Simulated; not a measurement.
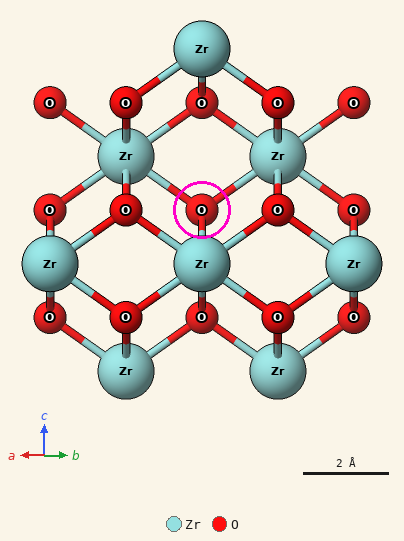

Perfect ZrO$_{2}$. Style: ball-and-stick. Shown: the atoms within 4.6 Å of one point, in a slice 5.0 Å thick across the line of sight, along [110].

Method: DFT, PBE, plane-wave PAW, default files, scalar-relativistic. Set-up: plane-wave cutoff 420 eV; k-point mesh 3 × 3 × 3; occupations fermi dirac; smearing width 0.01 eV; no spin polarisation. The axes drawn are those of the host's conventional cell.

An oxygen atom is replaced by selenium at the ringed place, in charge state 0. The supercell has 24 sites, and the atoms are relaxed at the host's cell.

**Predict the relaxed surroundings of the defect.**

In the host the O atom has 4 Zr at 2.20 Å, 6 O at 2.55 Å; the Se atom ends with 4 Zr at 2.38 Å, 6 O at 2.65 Å. Of the host's atoms, a zirconium atom moves furthest from its site, by 0.17 Å. Relaxing the atoms from the host's sites lowers the energy by 3.19 eV.

The relaxed defect, seen from the same direction:

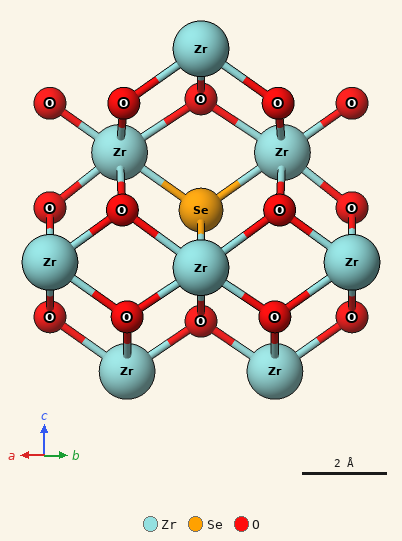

Limits of the set-up: the periodic images lie only 7.2 Å apart, so the values are limited by the cell's size.

A run of the calculation behind this (24 atoms in its input) took 2.5 min on one thread of Intel Xeon Platinum 8488C (Sapphire Rapids). Command: `dft run input.yaml --threads 1 --pin off --max-ram 2560MiB --backend cpu --events-out ev --progress --plain --runs-dir out`. The machine was shared, and the program was a development build.
